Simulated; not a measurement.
Geometry relaxation, with input and output: CuO (part 2 of 2)

Continued. System: CuO (P1, 8 atoms in the cell). Method: DFT PBEsol, scalar-relativistic, plane waves, PAW; cutoff 420 eV, 12×8×8 k-mesh, Gaussian smearing of 0.15 eV. The structure derives from a Materials Project entry. The run did not end well. It belongs to a series of runs on one base structure; here: a zone-boundary wave of random shape, sigma 0.25 A; relaxed back.

Geometry of the input (Å; fractional positions):
```
2.0425  -2.0504  0.0000
-4.0851  -4.1007  0.0000
-2.0425  -2.0504  -5.0923
Cu 0.0553  0.7656  -0.0067
Cu -0.0553  0.2344  0.0067
Cu 0.4954  0.3294  0.4609
Cu 0.5046  0.6706  0.5391
O  0.5992  0.4245  0.6970
O  0.4008  0.8255  0.8030
O  0.5442  0.6223  0.2448
O  0.4558  0.1277  0.2552
```

## Log, continued
```
SCF iter   1: F=—  HF=-28593.136367 eV  |F-HF|=—  |Δ(HF+E_count)|=         —  Δρ=1.02e-3  dr2=2.25e-4  ethr=2.34e-7  ⟨swp⟩=2.0  Hψ=93840  notcnv=0
preconditioner: auto → LDOS  [metal: Δε(μ)=0.003 eV  Ē_g=11.294 eV  σ=0.150 eV  W_gap=0.01  n_scr=32 (ndim 8)  ℏωp=33.1 eV  f_vac=0.031  D(μ)=4.49/eV (n_scr^D=44)  β→1.0]
SCF iter   2: F=—  HF=-28593.136361 eV  |F-HF|=—  |Δ(HF+E_count)|=   5.82e-6  Δρ=2.25e-4  dr2=2.22e-5  ethr=2.25e-7  ⟨swp⟩=2.0  Hψ=36191  notcnv=0
SCF iter   3: F=—  HF=-28593.136309 eV  |F-HF|=—  |Δ(HF+E_count)|=   5.24e-5  Δρ=1.23e-4  dr2=8.19e-6  ethr=2.22e-8  ⟨swp⟩=2.0  Hψ=36402  notcnv=0
SCF iter   4: F=—  HF=-28593.136307 eV  |F-HF|=—  |Δ(HF+E_count)|=   1.19e-6  Δρ=4.59e-5  dr2=1.02e-6  ethr=8.19e-9  ⟨swp⟩=2.0  Hψ=33742  notcnv=0
SCF iter   5: F=—  HF=-28593.136307 eV  |F-HF|=—  |Δ(HF+E_count)|=   2.85e-7  Δρ=3.33e-5  dr2=6.17e-7  ethr=1.02e-9  ⟨swp⟩=2.0  Hψ=41009  notcnv=0
SCF iter   6: F=—  HF=-28593.136307 eV  |F-HF|=—  |Δ(HF+E_count)|=   5.79e-8  Δρ=2.35e-5  dr2=3.18e-7  ethr=6.17e-10  ⟨swp⟩=1.0  Hψ=23280  notcnv=0
SCF iter   7: F=-28593.136307 eV  HF=-28593.136307 eV  |F-HF|=3.86e-8  |Δ(HF+E_count)|=   4.29e-8  Δρ=8.02e-6  dr2=3.54e-8  ethr=1.64e-10  ⟨swp⟩=2.8  Hψ=70494  notcnv=0
SCF 7 converged in 7 iterations: F = -28593.136307 eV  dr2 = 3.54e-8
  greatest PAW one-centre occupation: 1.000 electrons in one spin orbital (limit 2), on the Cu atom at site 3 (counted from 0), in its partial waves of l = 0
relax step   7: F+E_penalty+E_count = -28593.13630696 eV  Δ(F+E_penalty+E_count) = -6.960e-4 eV  max|allowed force component| = 7.349e-4 eV/Å  Δτ_max = 0.0085 Å  P = +0.010 GPa  Ω = 85.338 Å³  energy of the carried Pulay correction = -1.654e-4 eV  (7 SCF iters, dr2 threshold 1.64e-7 eV, accepted)
Initial wavefunctions: pseudopotential atomic-orbital guess (no wavefunctions were taken with the density)
iter 1 solved again at ethr=1.58e-7 eV; its pass at ethr=3.10e-3 eV (dr2=1.58e-4 eV) is discarded
SCF iter   1: F=—  HF=-28593.136508 eV  |F-HF|=—  |Δ(HF+E_count)|=         —  Δρ=7.25e-5  dr2=1.49e-7  ethr=1.58e-7  ⟨swp⟩=3.0  Hψ=132749  notcnv=0
```

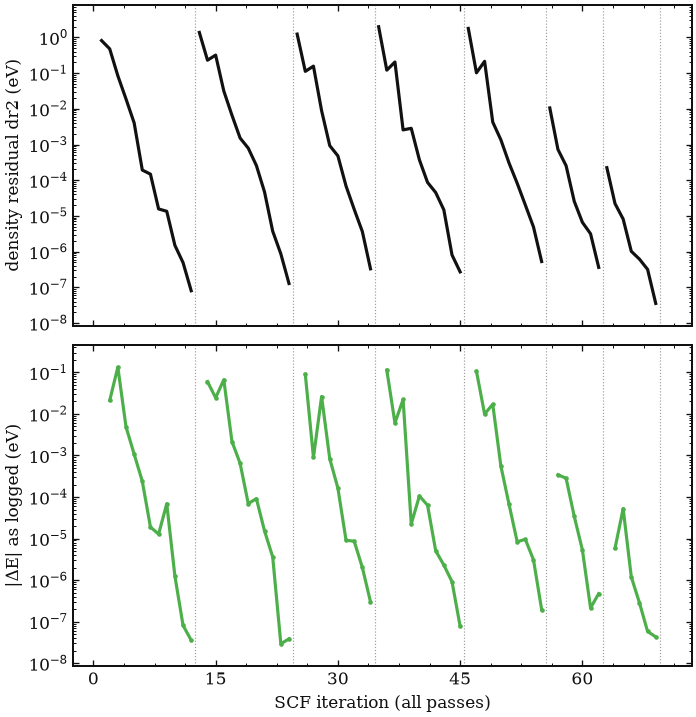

**Figure 1.** Convergence of the self-consistent field: density residual dr2 and size of the energy change against the SCF iteration. Dotted lines part the SCF passes that the log prints in full.

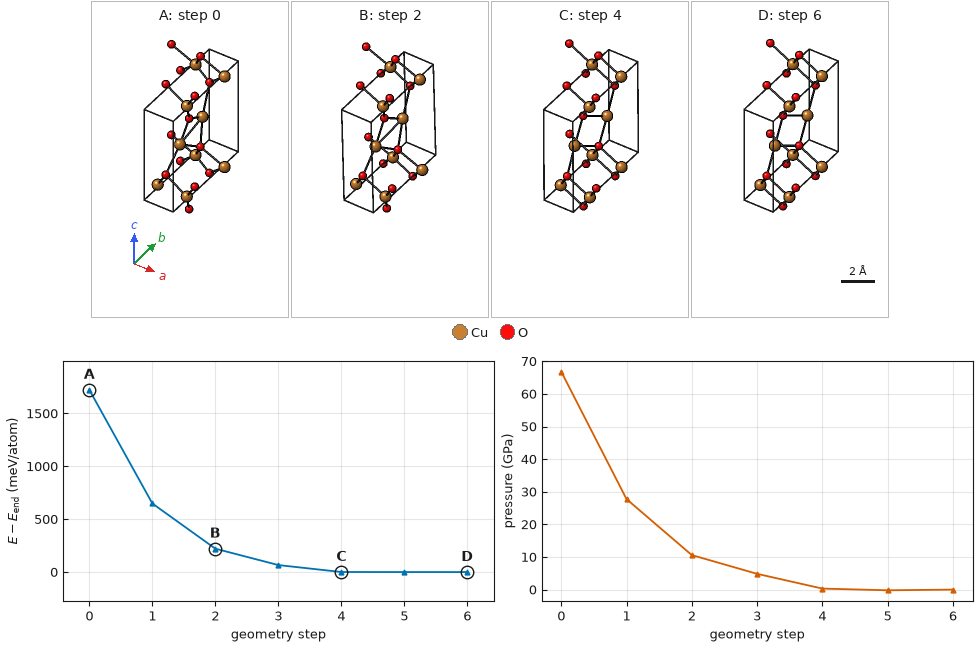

**Figure 2.** Frames of the relaxation (ball-and-stick view of the cell of the calculation, with bonded neighbours outside it, seen at an oblique angle) above the curves, on which the letters mark them (the first geometry is step 0 here and step 1 in the log).

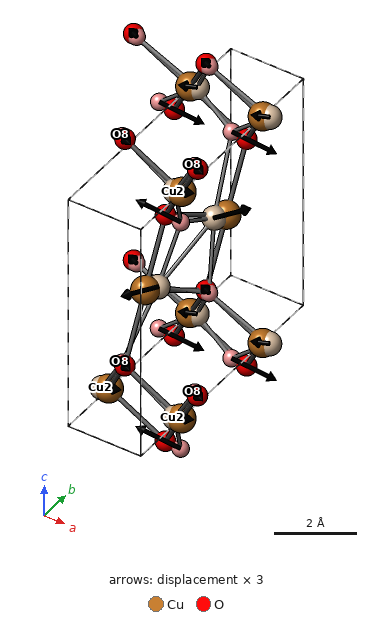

**Figure 3.** Start (faint) and end (solid) with the displacements as black arrows, magnified 3 times (ball-and-stick view of the cell of the calculation, with bonded neighbours outside it, seen at an oblique angle). The run was cut off at its time limit before the relaxation converged, so the last structure is only a point on the way. The largest moves relative to the cell, 0.42 Å, are those of O5 and O6. Largest moves by element: O 0.42 Å, Cu 0.40 Å. The drawn cell changes at constant volume: a 2.894 → 2.895 Å (0.0 %), b 5.788 → 5.789 Å (0.0 %), c stays at 5.857 Å, β 89.9° → 90.0°, γ 89.8° → 89.9°. Among the contacts that change: Cu3–O6 2.612 → 1.928 Å, Cu3–Cu4 2.237 → 2.895 Å, Cu4–O5 1.287 → 1.928 Å, Cu2–O5 2.474 → 1.928 Å. New near contacts form: Cu3–O6 (2.61 → 1.93 Å). Among the angles that change: Cu2–O5–Cu4 135.9° → 115.8°, O5–Cu2–O8 160.6° → 180.0°, O6–Cu1–O7 162.7° → 180.0°. The space group (tolerance 0.01 Å) goes from P1 (No. 1) to P4_2/mmc (No. 131). The energy falls by 1723 meV per atom in 6 geometry steps. Largest force component: 30 eV/Å at the start, 0.00073 eV/Å at the end. The pressure goes from 66.81 to 0.01 GPa. (Atoms are counted from 1 in the order of the input.)

```
preconditioner: auto → LDOS  [metal: Δε(μ)=0.003 eV  Ē_g=11.295 eV  σ=0.150 eV  W_gap=0.01  n_scr=32 (ndim 8)  ℏωp=33.1 eV  f_vac=0.031  D(μ)=4.49/eV (n_scr^D=44)  β→1.0]
Step cancelled. What follows is not a result of the run: it is the report of the last solve that finished, which converged after 7 SCF iterations.
Free energy (F): -28593.136307 eV
Harris-Foulkes:  -28593.136307 eV  (|F-HF|=3.86e-8)
Internal energy: -28593.085785 eV  (E = F + TS)
E sigma→0 (E₀):  -28593.111046 eV
Entropy (-TS):   -0.050522 eV (-6.315 meV/atom)
Fermi energy:    11.435539 eV
--- Per-component energies (eV) ---
  E_band       = -1808.905124
  E_kinetic    = 1884.137491
  E_local      = -20027.093383  (includes V_loc(G=0)·N_el)
  E_nonlocal   = 1759.196135
  E_hartree    = 8661.664734
  E_xc         = -641.882627
  E_vxc        = -828.193211  (∫ρ·V_xc dr)
  E_paw        = -7104.213246  (= ΣΔE_a)
  E_vpaw       = -1920.322339  (= ΣTr[D̂ρ^β])
  E_aug_tail   = 0.010868  (compensation charges beyond the density's cutoff)
  E_ewald      = -13125.871717
  E_core_change = 0.965960  (= ΣΔE_core)
  E_smearing   = -0.050522  (= −TS)
  E_closure    = 0.000000  (closes the sum)
  Σ components = -28593.136307   (vs F -28593.136307, Δ=0.00e0)
--- Forces (eV/Å), atoms counted from 1 ---
  atom   1  Cu     0.00023008    -0.00037634    -0.00029894
  atom   2  Cu    -0.00037977     0.00044753     0.00007430
  atom   3  Cu    -0.00015065    -0.00012463     0.00016397
  atom   4  Cu    -0.00029335    -0.00003262     0.00034218
  atom   5  O      0.00003798     0.00013492    -0.00073487
  atom   6  O      0.00067053    -0.00042078    -0.00054457
  atom   7  O      0.00019827    -0.00011599     0.00040780
  atom   8  O     -0.00031317     0.00048796     0.00059019
  max |Σ_I F_I| component: 7.65e-8 eV/Å
--- Stress (GPa, compression-positive) ---
       -0.760482      -0.001032      -0.002701
       -0.001032      -0.760312       0.009191
       -0.002703       0.009195      -0.764156
  P = ⅓ Tr σ = -0.7617 GPa (-7.617 kbar)
--- Band table (eV; the first three rows and the last of 388) ---
  k-point 0: bands = ["-101.1035", "-101.1030", "-101.1026", "-101.1024", "-58.7675", "-58.7528", "-58.7528", "-58.7520", "-58.7127", "-58.7084", "-58.7073", "-58.7057", "-58.4263", "-58.4146", "-58.4146", "-58.4137", "-8.7067", "-7.7715", "-7.4085", "-7.2628", "2.8159", "4.2149", "4.5769", "5.1027", "5.6689", "5.6718", "5.6748", "6.6333", "7.4422", "7.7468", "7.7471", "7.9320", "8.0580", "8.2709", "8.3554", "8.5577", "8.6165", "8.7014", "8.7315", "8.9191", "8.9203", "8.9465", "8.9494", "8.9781", "9.0433", "9.3156", "9.4247", "9.5481", "11.2868", "12.1225", "12.1258", "12.1300", "12.8462", "15.5621", "17.3419", "17.3843", "18.7990", "19.6018", "20.3740", "23.6528"]
  k-point 1: bands = ["-101.1034", "-101.1030", "-101.1026", "-101.1024", "-58.7675", "-58.7528", "-58.7528", "-58.7520", "-58.7124", "-58.7084", "-58.7073", "-58.7060", "-58.4263", "-58.4146", "-58.4146", "-58.4137", "-8.6616", "-7.8330", "-7.3380", "-7.3316", "2.9800", "4.1488", "4.4735", "5.1753", "5.6778", "5.6805", "5.7039", "6.6827", "7.4346", "7.6611", "7.6614", "7.9102", "7.9321", "8.0251", "8.0666", "8.5940", "8.6255", "8.8346", "8.9501", "8.9683", "8.9690", "9.0300", "9.0396", "9.0560", "9.0573", "9.3272", "9.3833", "9.5817", "11.3276", "12.0492", "12.0524", "12.1012", "13.0673", "15.4672", "16.9465", "17.3381", "19.1495", "19.3773", "20.8976", "23.3032"]
  k-point 2: bands = ["-101.1034", "-101.1031", "-101.1026", "-101.1024", "-58.7674", "-58.7528", "-58.7528", "-58.7520", "-58.7117", "-58.7084", "-58.7073", "-58.7067", "-58.4263", "-58.4146", "-58.4146", "-58.4137", "-8.5300", "-7.9355", "-7.5193", "-7.2139", "3.4498", "4.0193", "4.2497", "5.3183", "5.6927", "5.6950", "5.8000", "6.7760", "6.9650", "7.4969", "7.4971", "7.6091", "7.6485", "7.9261", "8.0853", "8.6496", "8.6675", "8.9145", "8.9430", "8.9606", "9.0135", "9.0290", "9.2755", "9.3603", "9.3617", "9.3646", "9.4362", "9.6683", "11.4418", "11.8554", "11.8581", "12.0250", "13.5989", "15.2303", "16.2516", "17.3321", "18.5429", "20.4709", "21.7462", "22.7838"]
  k-point 387: bands = ["-101.1022", "-101.1022", "-101.1021", "-101.1021", "-58.7671", "-58.7670", "-58.7591", "-58.7591", "-58.7073", "-58.7073", "-58.7072", "-58.7072", "-58.4258", "-58.4258", "-58.4195", "-58.4194", "-7.6645", "-7.6644", "-7.1281", "-7.1281", "4.3334", "4.3335", "4.7497", "4.7498", "5.3223", "5.3223", "5.6614", "5.6614", "6.1159", "6.1159", "7.0170", "7.0171", "8.4057", "8.4058", "8.6253", "8.6254", "8.8162", "8.8162", "8.9222", "8.9222", "9.0288", "9.0288", "9.1602", "9.1603", "9.3564", "9.3565", "9.9571", "9.9572", "10.7845", "10.7845", "11.8500", "11.8500", "15.3086", "15.3087", "16.5716", "16.5718", "20.5102", "20.5102", "22.1717", "22.1718"]
End of that report.
Error: SIGTERM received: cancelled by the caller after 1 completed SCF iterations
```

## Trajectory as extended XYZ (Å, eV, eV/Å), 7 frames, from step=1 to step=7
```
8
Lattice="2.0425 -2.0504 0.0000 -4.0851 -4.1007 0.0000 -2.0425 -2.0504 -5.0923" Properties=species:S:1:pos:R:3:forces:R:3 step=1 energy=-28579.35375 pressure_GPa=66.81
Cu   -3.0010   -3.2394    0.0340  -12.5184   9.0313 -13.2697
Cu   -1.0840   -0.8613   -0.0340    0.6263  -0.6833  -0.9798
Cu   -1.2751   -3.3114   -2.3472    7.6996   9.2647  -5.6330
Cu   -2.8100   -4.8900   -2.7450  -30.3885 -18.5481  25.0505
O    -1.9340   -4.3984   -3.5492   26.6005  14.7276 -27.9912
O    -4.1936   -5.8534   -4.0892   12.0418  -8.6563  14.8369
O    -1.9306   -4.1698   -1.2468   -3.8683  -5.8020   8.3578
O    -0.1120   -1.9813   -1.2994   -0.1931   0.6660  -0.3715
8
Lattice="2.0890 -2.0574 0.0087 -4.0283 -3.9657 -0.0590 -2.0618 -2.0087 -5.1719" Properties=species:S:1:pos:R:3:forces:R:3 step=2 energy=-28587.94825 pressure_GPa=27.75
Cu   -3.0111   -3.1321    0.0237   -5.5396   4.9385  -6.0413
Cu   -1.0394   -0.8043   -0.1337    0.4022  -0.7693  -0.1545
Cu   -1.1659   -3.2007   -2.4375    4.7673   5.4147  -3.2184
Cu   -2.8221   -4.8530   -2.7675  -11.6479  -7.9633   9.2399
O    -1.8523   -4.2714   -3.7132    8.7045   5.4607 -10.5248
O    -4.1837   -5.8008   -4.0786    5.3551  -4.6935   7.2407
O    -1.9052   -4.0855   -1.2614   -1.9277  -2.9268   4.0077
O    -0.0521   -1.9135   -1.3573   -0.1139   0.5389  -0.5494
8
Lattice="2.0884 -2.0620 0.0253 -3.9637 -3.9117 0.0217 -1.9999 -1.9109 -5.1554" Properties=species:S:1:pos:R:3:forces:R:3 step=3 energy=-28591.36669 pressure_GPa=10.59
Cu   -2.9784   -3.0343    0.1177   -1.9920   2.3196  -2.3536
Cu   -1.0222   -0.8168   -0.1667    0.3014  -0.6034   0.4774
Cu   -1.0227   -3.0845   -2.4693    2.1080   2.6240  -1.7845
Cu   -2.7894   -4.8577   -2.6310   -4.6685  -3.5354   4.0466
O    -1.8525   -4.1643   -3.7449    3.0602   2.6735  -4.5902
O    -4.1434   -5.7974   -3.8485    2.0393  -2.2923   2.5860
O    -1.8183   -3.9770   -1.1776   -0.6435  -1.1641   1.5945
O     0.0376   -1.8330   -1.3827   -0.2050  -0.0220   0.0237
8
Lattice="2.0391 -2.0926 0.0419 -3.9015 -4.0091 0.1126 -1.9328 -1.8827 -5.0596" Properties=species:S:1:pos:R:3:forces:R:3 step=4 energy=-28592.60653 pressure_GPa=4.85
Cu   -2.9117   -3.0440    0.1594   -0.9032   1.0211  -1.0020
Cu   -0.9768   -0.9377   -0.0619    0.1370  -0.3730   0.4817
Cu   -0.9759   -3.0376   -2.4589    0.8003   1.0068  -0.5017
Cu   -2.7724   -4.9836   -2.4602   -1.7276  -1.3519   1.4711
O    -1.9575   -4.0916   -3.7085    0.9872   1.3491  -1.9837
O    -4.0511   -5.9533   -3.6724    1.1442  -0.8430   0.8521
O    -1.7551   -4.0007   -1.1116   -0.3456  -0.5413   0.5758
O     0.1134   -1.9140   -1.2889   -0.0923  -0.2677   0.1068
8
Lattice="2.0442 -2.0491 0.0145 -4.0783 -4.0881 0.0162 -2.0472 -2.0160 -5.0853" Properties=species:S:1:pos:R:3:forces:R:3 step=5 energy=-28593.13111 pressure_GPa=0.32
Cu   -3.0887   -3.0354    0.0203    0.0580  -0.0522  -0.0327
Cu   -0.9861   -1.0545   -0.0029   -0.1133   0.0903   0.0141
Cu   -1.0284   -3.0529   -2.5350    0.0151  -0.0227   0.0407
Cu   -3.0537   -5.0966   -2.5228   -0.0446  -0.0296   0.0285
O    -2.0266   -4.0992   -3.8067    0.0327   0.0140   0.0045
O    -4.1264   -6.0796   -3.7867    0.0241   0.0038  -0.0291
O    -2.0525   -4.0555   -1.2458   -0.0146  -0.0066  -0.0430
O     0.0402   -2.0739   -1.2680    0.0426   0.0030   0.0169
8
Lattice="2.0463 -2.0488 0.0052 -4.0939 -4.0987 0.0050 -2.0503 -2.0398 -5.0912" Properties=species:S:1:pos:R:3:forces:R:3 step=6 energy=-28593.13561 pressure_GPa=-0.20
Cu   -3.0741   -3.0704    0.0041    0.0044  -0.0033  -0.0007
Cu   -1.0199   -1.0284    0.0009   -0.0021   0.0020   0.0013
Cu   -1.0258   -3.0690   -2.5418    0.0021   0.0005  -0.0006
Cu   -3.0722   -5.1183   -2.5391   -0.0002   0.0002  -0.0011
O    -2.0503   -4.0936   -3.8141   -0.0012   0.0023   0.0013
O    -4.1048   -6.1351   -3.8110    0.0019  -0.0034  -0.0012
O    -2.0476   -4.0936   -1.2669   -0.0003  -0.0024  -0.0005
O     0.0071   -2.0523   -1.2699   -0.0047   0.0043   0.0016
8
Lattice="2.0454 -2.0482 0.0010 -4.0909 -4.0964 0.0010 -2.0461 -2.0463 -5.0921" Properties=species:S:1:pos:R:3:forces:R:3 step=7 energy=-28593.13631 pressure_GPa=0.01
Cu   -3.0686   -3.0719    0.0007    0.0002  -0.0004  -0.0003
Cu   -1.0223   -1.0246    0.0002   -0.0004   0.0004   0.0001
Cu   -1.0231   -3.0713   -2.5453   -0.0002  -0.0001   0.0002
Cu   -3.0685   -5.1196   -2.5448   -0.0003   0.0000   0.0003
O    -2.0464   -4.0951   -3.8182    0.0000   0.0001  -0.0007
O    -4.0927   -6.1424   -3.8177    0.0007  -0.0004  -0.0005
O    -2.0453   -4.0958   -1.2719    0.0002  -0.0001   0.0004
O     0.0011   -2.0485   -1.2724   -0.0003   0.0005   0.0006
```

## Outcome

```csv
quantity,value
outcome,stopped at the time limit
space group (tolerance 0.01 Å),P1 (1) → P4₂/mmc (131)
final cell,"a = 2.895 Å, b = 5.789 Å, c = 5.857 Å, α = 60.40°, β = 90.00°, γ = 89.92°"
hardware,"2 threads of Intel Xeon (Sapphire Rapids), 32 GiB of memory available, shared host"
wall time,10 min (CPU time 20 min)
peak memory,1.5 GiB
```

## What went wrong

The run was cut off by its time limit, so the output is incomplete.
